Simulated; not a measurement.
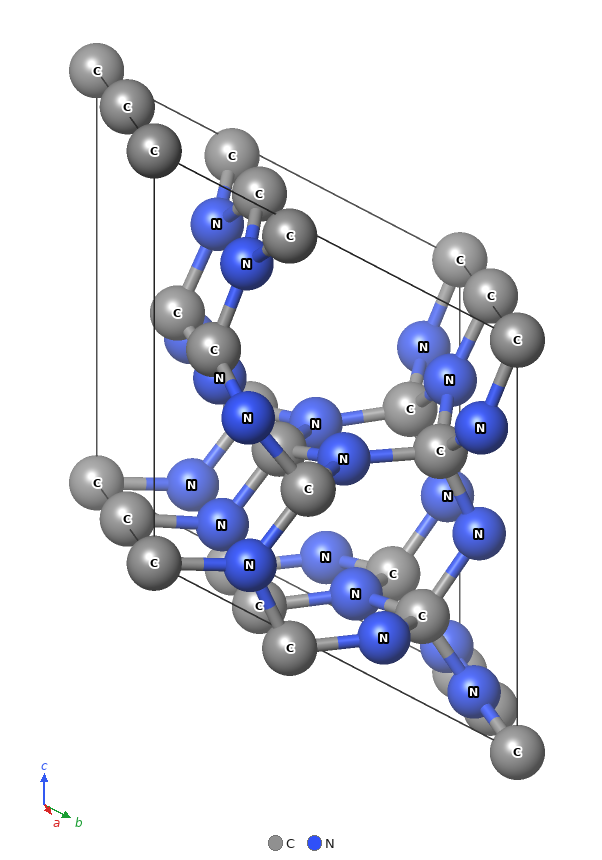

Structure drawing (ball-and-stick), viewed slightly off an axis. The parallelepiped is the unit cell.

The composition is C$_{3}$N$_{4}$.

What is C bonded to?

Answer. Four N in a distorted tetrahedral arrangement.

Describe the environment of the N atoms.

Answer. Each N has three C in a distorted trigonal planar arrangement.

What is the topology of the bonding, in broad terms?

Answer. The bonds build a three-dimensional framework.

Origin of the cell: a structure listed in the Materials Project. The cell is a frame of a molecular-dynamics run on it. It was the input of a calculation with the program.

At this level of theory the cell isn't at rest (force components up to 3.0 eV/Å), so its distances can differ from those at equilibrium, the more so the softer the solid.
